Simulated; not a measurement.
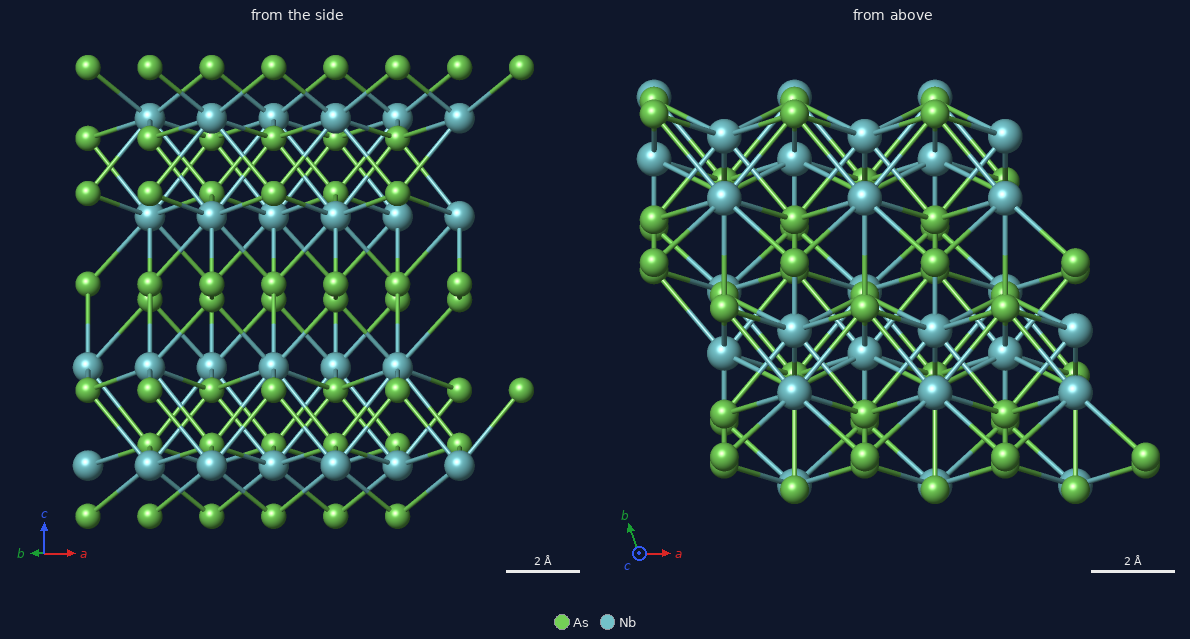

A ball-and-stick picture of a periodic slab, seen from the side and from above. The surface normal points up in side views; the vacuum is left out. 3×2 cells are drawn in the plane, with atoms at the edges repeated.

The cell holds 4 Nb, 8 As. The slab was cut from bulk NbAs2 (C2/m).

> Name the terminations.

The top face ends in As, the bottom face in As. The two faces are alike.

> What is its extent along the surface normal?

About 12 Å from the lowest to the highest atom.

> What are the Miller indices of the surface?

(0 0 1).

Run with an electronic-structure code, DFT PBE, scalar-relativistic, plane waves, PAW and these settings: wavefunction cutoff 420 eV, an 11×8×1 mesh of k-points, Gaussian smearing of 0.1 eV, no spin polarisation.

> Give the work function of each face.

4.87 eV on both faces.

The structure comes from a structure based on an entry of the Crystallography Open Database, from which, or from its relaxed cell, a slab was cut. The atoms were relaxed in a fixed cell with DFT PBE, scalar-relativistic, plane waves, PAW.

Timing: the PBE relaxation behind this (12 atoms in its input) took 45 min (wall time) on one thread of Intel Xeon Platinum 8375C (Ice Lake), with a peak memory of 1.7 GiB. The host was shared, so the time is rough. The program was a development build.
